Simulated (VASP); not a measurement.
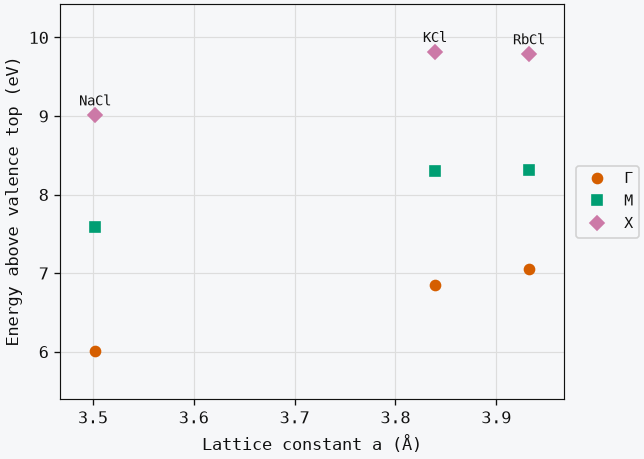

Lowest conduction level at each named k point, counted from the valence-band top at M, for three CsCl-type crystals against the lattice constant, each in its database cell. All by VASP with PBE0, without spin-orbit coupling, no moments; potentials: VASP PAW PBE potentials, release 64 (Cl, Na_pv) (NaCl); VASP PAW PBE potentials, release 64 (K_sv, Cl) (KCl); VASP PAW PBE potentials, release 64 (Rb_sv, Cl) (RbCl).

### How does the value at Γ change from Na to Rb?

NaCl 6.01, KCl 6.84 and RbCl 7.06 eV: it rises at each step to the heavier element.

### With the valence top at M, which of these have their lowest conduction level there too?

Not one of them; NaCl has it at Γ, KCl has it at Γ and RbCl has it at Γ.

| compound | a (Å) | k mesh | Γ (eV) | M (eV) | X (eV) |
| --- | --- | --- | --- | --- | --- |
| NaCl | 3.502 | 6×6×6 | 6.01 | 7.58 | 9.01 |
| KCl | 3.839 | 6×6×6 | 6.84 | 8.30 | 9.81 |
| RbCl | 3.932 | 4×4×4 | 7.06 | 8.32 | 9.79 |

The PAW data sets were made with another functional. The usual form of NaCl is rocksalt. The usual form of KCl is rocksalt. The usual form of RbCl is rocksalt. The cells aren't all at rest for this functional, so they lie at different pressures.

Wall-clock times with 2 atoms in the input: PBE0 single point, 4.2 min on one MPI rank; PBE0 band structure (2 runs), 2.8 to 6.3 min each on 4 MPI ranks. They ran on various AMD EPYC and Intel Xeon processors. Launch command of the longest: `mpirun -np 4 vasp_std > vasp.out`. Each time covers all that its run computed. The hosts were shared with other jobs, which can slow a run.
